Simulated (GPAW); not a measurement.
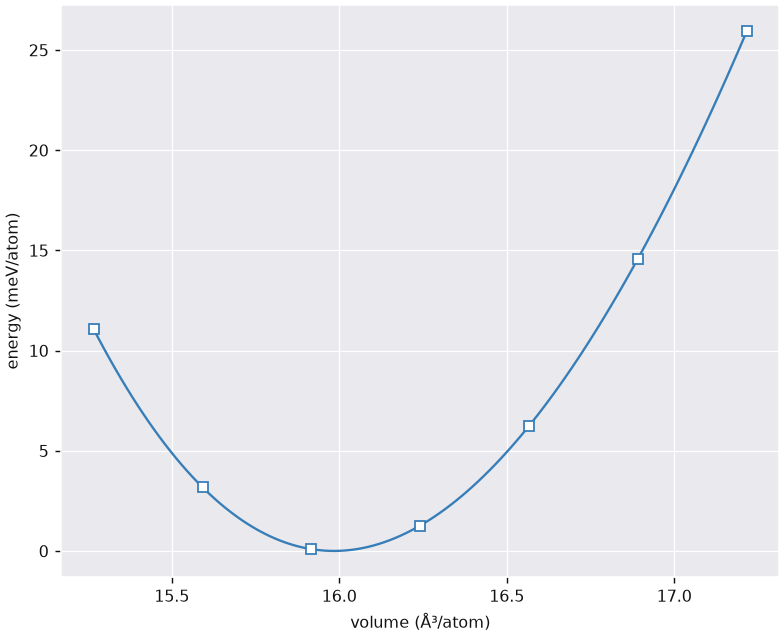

Plotted: energy against volume for Al₂Cu, space group P4/mmm (No. 123).

Structure:
```
CELL_PARAMETERS angstrom
4.10518 0.00000 0.00000
0.00000 4.10518 0.00000
0.00000 0.00000 2.89131
ATOMIC_POSITIONS crystal
Cu 0.00000 0.00000 0.00000
Al 0.00000 0.50000 0.50000
Al 0.50000 0.00000 0.50000
```

Method: PAW DFT in plane waves, on a grid or in atomic orbitals, no spin polarisation; energies at scaled volumes of the given cell, shape and fractions fixed, counted from the fit's minimum, third-order Birch-Murnaghan fit (GPAW 26.7.0). Level: r2SCAN.

- k mesh: 7×7×9
- occupations: Fermi–Dirac
- smearing width: 0.05 eV
- potentials: GPAW PAW data sets (gpaw data 1.2.1)
- wave cutoff: 600 eV
- program settings: basis pw

From this curve and the settings, what does the calculation give for the pressure at the same points?

The pressure falls from 5.08 GPa at volume 15.27 Å³/atom to −6.34 GPa at 17.22 Å³/atom, and changes sign near 15.98 Å³/atom.

```json
{"volume (Å³/atom)": "15.27", "pressure (GPa)": "5.08"}
{"volume (Å³/atom)": "15.59", "pressure (GPa)": "2.59"}
{"volume (Å³/atom)": "15.92", "pressure (GPa)": "0.36"}
{"volume (Å³/atom)": "16.24", "pressure (GPa)": "-1.63"}
{"volume (Å³/atom)": "16.57", "pressure (GPa)": "-3.39"}
{"volume (Å³/atom)": "16.89", "pressure (GPa)": "-4.95"}
{"volume (Å³/atom)": "17.22", "pressure (GPa)": "-6.34"}
```

Caveats: the atomic fractions, and in a volume scan the shape, are frozen while scaling, which makes layered, chain and framework solids too stiff.

Run time: the r2SCAN equation of state behind this (3 atoms in its input) took 3.4 min (wall time) on 4 MPI ranks of Arm Neoverse V1. The host was shared with other jobs, which can slow a run.
